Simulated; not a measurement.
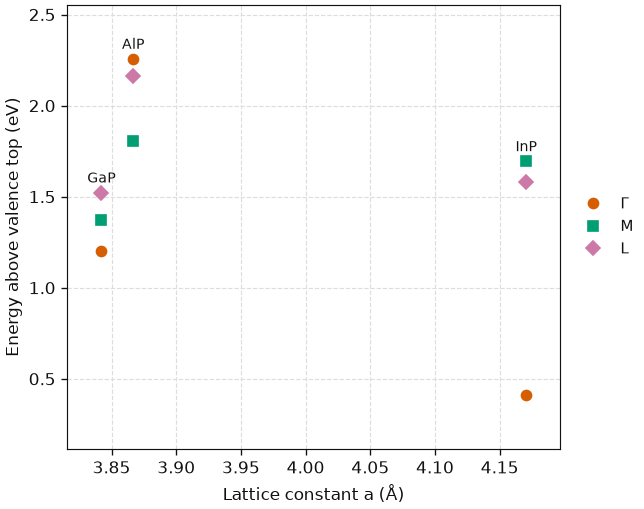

Lowest conduction level at each named k point, counted from the valence-band top at Γ, for three wurtzite crystals against the lattice constant, each in a cell relaxed with r2SCAN. All by the program with LDA, without spin-orbit coupling, no moments; potentials: built-in PAW set.

### How does the value at Γ change from Al to In?

AlP 2.26, GaP 1.20 and InP 0.41 eV: it falls at each step to the heavier element.

### With the valence top at Γ, which of these have their lowest conduction level there too?

GaP and InP (direct among these points); AlP has it at M.

| compound | a (Å) | k mesh | Γ (eV) | M (eV) | L (eV) |
| --- | --- | --- | --- | --- | --- |
| GaP | 3.842 | 12×12×4 | 1.20 | 1.37 | 1.52 |
| AlP | 3.867 | 12×12×4 | 2.26 | 1.81 | 2.16 |
| InP | 4.170 | 12×12×4 | 0.41 | 1.70 | 1.58 |

The PAW data sets were made with another functional. LDA, GGA and most meta-GGA functionals understate gaps. The usual form of GaP is zincblende. The usual form of AlP is zincblende. InP: spin-orbit coupling is left out, which matters for In. The usual form of InP is zincblende.

Timing: 3 timed runs behind this (LDA single point; inputs of 4 atoms) took 2.2 to 6.4 s of wall time each, on 2 threads of AMD EPYC 9R45 (Zen 5) or Arm Neoverse V2. Launch command: `dft run input.yaml --threads 2 --pin off --max-ram 2211MiB --backend cpu --events-out ev --progress --plain --runs-dir out`. The hosts were shared, and the program was a development build.
